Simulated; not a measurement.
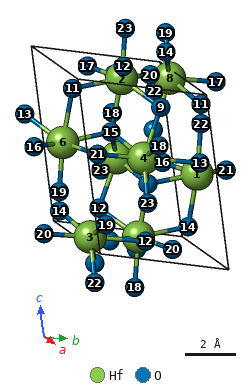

A defect cell of composition Hf$_{8}$O$_{15}$ (cell charge +1), before the relaxation. Style: ball-and-stick. Shown: the cell of the calculation, slightly off an axis.

Atoms near the defect were shaken at random by about 0.03 Å in each direction, so part of the fall in energy undoes that.

Level of theory: DFT PBE, scalar-relativistic, plane waves, PAW.

(plane-wave cutoff 420 eV; k-point mesh 2 × 2 × 2; occupations gaussian; smearing width 0.02 eV; mesh shifted by (0.5, 0.5, 0.5); collinear spin; atoms relaxed in a fixed cell; force threshold 0.03 eV/Å; at most 40 steps)

```
Hf O
1.0
     4.26782    0.00000    5.27156
    -5.16092    5.21212    0.00534
    -5.16092   -5.21212    0.00534
Hf O
8 15
Direct
  0.71089 0.94250 0.48718
  0.70772 0.44290 0.98812
  0.78955 0.00850 0.05835
  0.79076 0.50894 0.55404
  0.29308 0.55594 0.01348
  0.29032 0.05350 0.50809
  0.21199 0.49155 0.44529
  0.20735 0.99007 0.94529
  0.97596 0.63426 0.89122
  0.52514 0.60637 0.36531
  0.52229 0.10766 0.86589
  0.02351 0.36309 0.10983
  0.02291 0.87154 0.60403
  0.48247 0.89542 0.13848
  0.46795 0.38644 0.63163
  0.34817 0.80353 0.47228
  0.35009 0.30624 0.97976
  0.15163 0.52249 0.69470
  0.15099 0.02362 0.19748
  0.65017 0.69345 0.02184
  0.65485 0.19548 0.52221
  0.85141 0.97801 0.80567
  0.84967 0.47676 0.30514
```

Predict the outcome.

Hf3 moves most: 0.10 Å roughly along [−1 0 −3]. Largest moves by element: Hf 0.10 Å, O 0.09 Å. The lattice vectors keep their values. Some distances before and after: Hf3–Hf6 3.407 → 3.556 Å, Hf1–Hf3 3.420 → 3.522 Å, Hf3–O22 2.103 → 2.016 Å, Hf4–O13 2.335 → 2.414 Å. Among the angles between lasting bonds that change: Hf3–O19–Hf6 110.1° → 117.5°, Hf1–O13–Hf6 110.7° → 116.8°, O14–Hf3–O19 133.6° → 128.0°. After 4 geometry steps the energy has fallen by 0.367 eV per cell of the calculation. Largest force component: 1.6 eV/Å at the start, 0.0099 eV/Å at the end. The run took 82 s on 8 threads of Arm Neoverse V1, on a shared host, peak memory 2.1 GiB.

After the run, drawn alike:

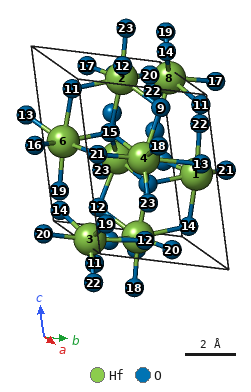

Limits of the set-up: the periodic images lie only 6.8 Å apart, so the values are limited by the cell's size; the cell is charged, on a uniform background, and energies carry no finite-size correction.
